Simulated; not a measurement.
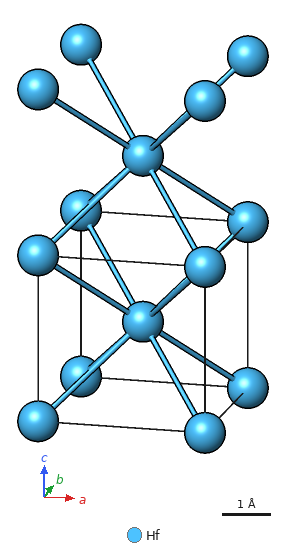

The starting point is a symmetric starting cell of Hf. The picture is a ball-and-stick view of the conventional cell (2 times the calculation's cell), repeated 1 × 1 × 2 with one cell outlined, seen slightly off an axis. Lengths and directions refer to the drawn axes.

The calculation used an electronic-structure code, DFT r2SCAN, scalar-relativistic, plane waves, PAW. Set-up: plane-wave cutoff 500 eV; k-point mesh 16 × 16 × 16; occupations gaussian; smearing width 0.1 eV; no spin polarisation.

Now this is done to it. All lengths are scaled by −0.9 % (volume −2.8 %), the atoms keeping their fractional coordinates. No relaxation follows. The starting cell wasn't computed here and needn't be at equilibrium, so the pressure needn't be due to the change alone.

What does the calculation give for the changed structure?

Answer. Near-neighbour distances before and after: Hf–Hf 3.126 → 3.097 Å. The space group stays Im-3m (No. 229). The pressure is −3.0 GPa (not all of it need come from the change, since the unchanged cell can be under pressure at this level too). All forces vanish by symmetry.

The r2SCAN single point behind this took 14 s on one thread (processor not recorded). Launch command: `dft run input.yaml --threads 1 --pin off --max-ram 1331MiB --backend cpu --events-out ev --progress --plain --runs-dir out`. The program was a development build.
